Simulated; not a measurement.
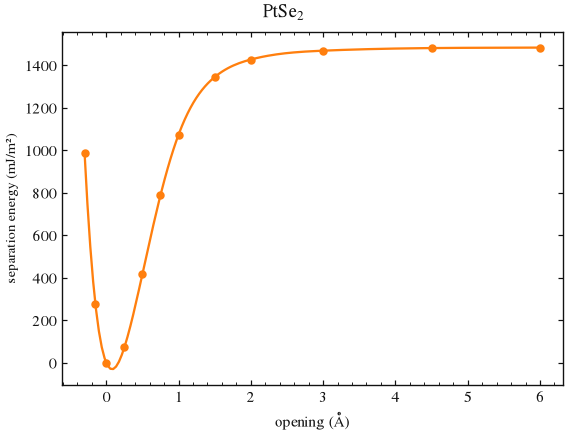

The figure shows the separation energy against opening for PtSe₂, space group P-3m1 (No. 164).

Starting cell:
```yaml
crystal:
  lattice:
    - [1.86200, -3.22508, 0.00000]
    - [0.00000, 0.00000, -5.06200]
    - [11.17200, 6.45016, 0.00000]
  atoms:
    - { symbol: Pt, position: [0.00000, 0.00000, 0.87500] }
    - { symbol: Pt, position: [0.50000, 0.00000, 0.12500] }
    - { symbol: Pt, position: [0.00000, 0.00000, 0.37500] }
    - { symbol: Pt, position: [0.50000, 0.00000, 0.62500] }
    - { symbol: Se, position: [0.50000, 0.75000, 0.95833] }
    - { symbol: Se, position: [0.00000, 0.75000, 0.20833] }
    - { symbol: Se, position: [0.50000, 0.75000, 0.45833] }
    - { symbol: Se, position: [0.00000, 0.75000, 0.70833] }
    - { symbol: Se, position: [0.00000, 0.25000, 0.04167] }
    - { symbol: Se, position: [0.50000, 0.25000, 0.29167] }
    - { symbol: Se, position: [0.00000, 0.25000, 0.54167] }
    - { symbol: Se, position: [0.50000, 0.25000, 0.79167] }
```

Method: rigid opening of a crystal across a plane by lengthening cell vector c along the normal, one cut a cell, unrelaxed, by plane-wave density functional theory with PAW datasets, free energies less that of the undisturbed cell; scalar-relativistic. Level: PBE, no spin polarisation.

```json
{"setting": "wave cutoff", "value": "420 eV"}
{"setting": "k mesh", "value": "13×9×4"}
{"setting": "occupations", "value": "Gaussian"}
{"setting": "smearing width", "value": "0.15 eV"}
{"setting": "k shift", "value": "(0, 0, 0) (mesh steps)"}
{"setting": "start", "value": "as given"}
{"setting": "height of the cut", "value": "0 (fraction of cell vector c)"}
```

From this curve and the settings, what does the calculation give for the traction at the same points?

The traction goes from −66.91 GPa at opening −0.30 Å to 0.00 GPa at 6.00 Å, not monotonically, with a high of 15.44 GPa at 0.50 Å.

```json
{"opening (Å)": "-0.30", "traction (GPa)": "-66.91"}
{"opening (Å)": "-0.15", "traction (GPa)": "-30.70"}
{"opening (Å)": "0.00", "traction (GPa)": "-7.98"}
{"opening (Å)": "0.25", "traction (GPa)": "10.59"}
{"opening (Å)": "0.50", "traction (GPa)": "15.44"}
{"opening (Å)": "0.75", "traction (GPa)": "13.55"}
{"opening (Å)": "1.00", "traction (GPa)": "9.11"}
{"opening (Å)": "1.50", "traction (GPa)": "2.79"}
{"opening (Å)": "2.00", "traction (GPa)": "0.91"}
{"opening (Å)": "3.00", "traction (GPa)": "0.17"}
{"opening (Å)": "4.50", "traction (GPa)": "0.03"}
{"opening (Å)": "6.00", "traction (GPa)": "0.00"}
```

Keep in mind: reference crystal is not relaxed.

Run times: 12 of the runs behind this (PBE single point; inputs of 12 atoms) took 60 s to 2.2 min of wall time each (median 83 s), on 2 threads of virtual AMD Turin (Zen 5). Launch command: `dft run input.yaml --threads 2 --pin off --max-ram 5120MiB --backend cpu --events-out ev --progress --plain --runs-dir out`. The hosts were shared with other jobs. The program was a development build.
